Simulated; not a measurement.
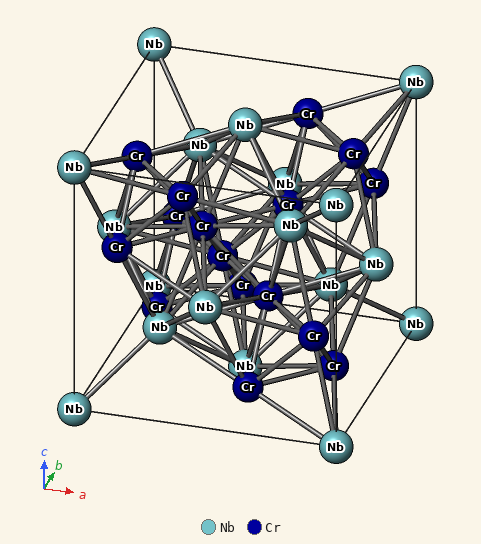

Structure drawing (ball-and-stick), viewed from a general direction. Lines trace the edges of the conventional unit cell.

The composition is NbCr2.

Question: To which structure type does it belong?

Answer: Cubic Laves phase (C15, MgCu₂ type).

Question: What does the coordination shell of Cr look like?

Answer: Each Cr has six Nb and six Cr.

Question: Describe the connectivity.

Answer: The bonds build a three-dimensional framework.

The starting point was a structure as deposited in the Crystallography Open Database. The cell was then strained or its atoms displaced on purpose. It went into a calculation with the program.

At this level of theory the run's own cell isn't at rest (compressed, at 28 GPa), so its distances can differ from those at equilibrium, the more so the softer the solid.

Time and hardware: the r2SCAN single point behind this (6 atoms in its input) took 36 s of wall time on one thread of Arm Neoverse V1, with a peak memory of 0.65 GiB. The host was shared, and the program was a development build.
